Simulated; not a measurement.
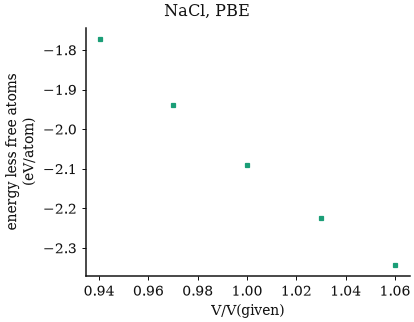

The picture above shows the energy less free atoms against V/V(given) for NaCl, space group Pm-3m (No. 221).

Starting cell:
```
CELL_PARAMETERS angstrom
2.86000 0.00000 0.00000
0.00000 2.86000 0.00000
0.00000 0.00000 2.86000
ATOMIC_POSITIONS crystal
Na 0.00000 0.00000 0.00000
Cl 0.50000 0.50000 0.50000
```

Method: periodic Kohn-Sham DFT of a crystal at fixed atoms, scaled to the stated factor times the given cell; pressure positive in compression, energy less spherical unpolarised free atoms. Level: PBE.

method all-electron LAPW; relativity scalar; k mesh 8×8×8; occupations Fermi–Dirac; smearing width 0.02 eV; basis error target 0.25 (meV/atom); nucleus Gaussian.

V(given) is 11.70 Å³/atom.

From this curve and the settings, what does the calculation give for the pressure at the same points?

The pressure falls from 82.1 GPa at V/V(given) 0.941 to 51.4 GPa at 1.060.

```
V/V(given)  pressure (GPa)
     0.941            82.1
     0.970            73.1
     1.000            64.9
     1.030            57.7
     1.060            51.4
```

Caveats: cell far from its zero-pressure volume; the volumes run don't bracket the minimum of the energy, so any equilibrium value is extrapolated.

Timing: 5 timed runs behind this (inputs of 2 atoms) took 2.4 to 4 s of wall time each (median 2.6 s), on one thread (processor not recorded). The program was a development build.
